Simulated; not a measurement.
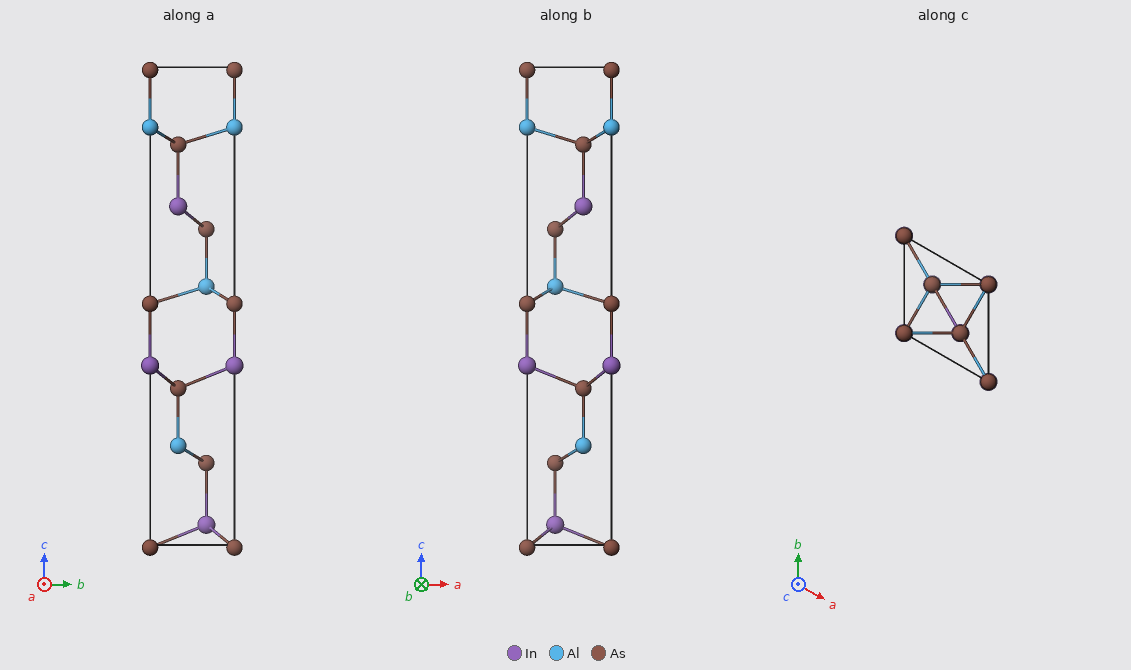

Shown here is a ball-and-stick view of the crystal, taken along the a axis, along the b axis and along the c axis. The lines enclose the conventional unit cell; boundary atoms appear with their images.

The bonds drawn are Al–As up to 3.12 Å, As–In up to 3.29 Å (cut-off distances).

The composition is AlInAs2.

Describe the environment of the Al atoms.

Answer. Each Al has four As in a tetrahedral arrangement.

What is In bonded to?

Answer. Four As in a tetrahedral arrangement.

Describe the connectivity.

Answer. The bonds build a three-dimensional framework.

Origin of the cell: a structure listed in the Materials Project, with elements exchanged, so it need not be a known form of the compound. Earlier steps of the study may have refined or changed the cell and positions. It went into a calculation with the program.

Cost: the run behind this (4 atoms in its input, 2 SCF iterations) took 49 s on one thread of Intel Xeon Platinum 8175M (Skylake/Cascade Lake), with a peak memory of 0.7 GiB. The host was shared, and the program was a development build.
